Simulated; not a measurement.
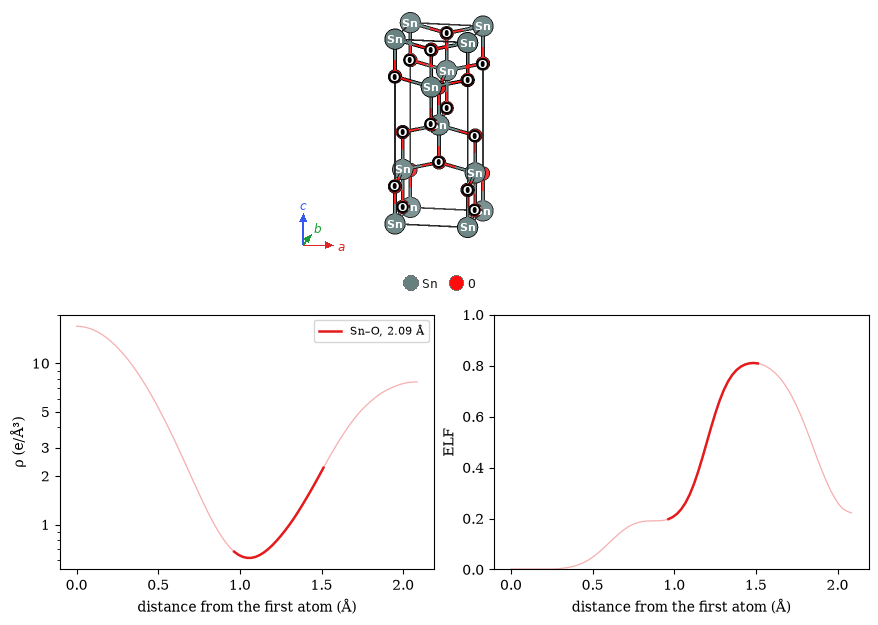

Figure. SnO₂. Valence pseudo-density and electron localisation function along straight lines between neighbouring atoms. Thin, pale parts lie inside the atomic spheres. The structure is drawn too.

Space group I4₁/amd; a cell that goes back to a database of computed crystals (as listed there, or changed since), not necessarily the ambient phase.

Method: DFT PBE, scalar-relativistic, plane waves, PAW.

In a PAW calculation such maps are meaningful between the atoms, not at the nuclei.

The calculation's input:

```
crystal:
  lattice:
    - [-2.0000686112, 2.0000686112, 5.1236788559]
    - [2.0000686112, -2.0000686112, 5.1236788559]
    - [2.0000686112, 2.0000686112, -5.1236788559]
  atoms:
    - { symbol: Sn, position: [0.75, 0.25, 0.5] }
    - { symbol: Sn, position: [0.0, 0.0, 0.0] }
    - { symbol: O, position: [0.79652259, 0.79652259, 0.0] }
    - { symbol: O, position: [0.95347741, 0.45347741, 0.5] }
    - { symbol: O, position: [0.20347741, 0.20347741, 0.0] }
    - { symbol: O, position: [0.54652259, 0.04652259, 0.5] }
basis:
  ecutwfc: 420
kpoints:
  mp_grid: { grid: [10, 10, 10] }
hamiltonian:
  xc: pbe
scf:
  occupations: { method: gaussian, width: 0.02 }
output:
  forces: true
  stress: true
  eigenvalues: true
  write_density: true
  write_potential: true
  elf: true
  volumetric_format: npy
relax:
  adjacent_minimum: "off"
  f_tol: 0.005
  max_steps: 80
  cell: { stress_tol: 0.05 }
```

Launched as:

```sh
dft run input.yaml --threads 2 --pin off --max-ram 5120MiB --backend cpu --events-out ev --progress --plain --runs-dir out
```

Below, planes, directions and counts refer to the conventional cell (a = 4.05 Å, b = 4.05 Å, c = 10.36 Å, α = 90.00°, β = 90.00°, γ = 90.00°).

The fields are those of the relaxed geometry.

What can be read from the curves?

Answer. Sn–O (2.09 Å): ρ at the midpoint is about 0.62 e/Å³; the ELF peaks at about 0.80 in the valence shell of O, 0.6 Å from its nucleus, and is about 0.25 at the midpoint; no localised pair shows between them.
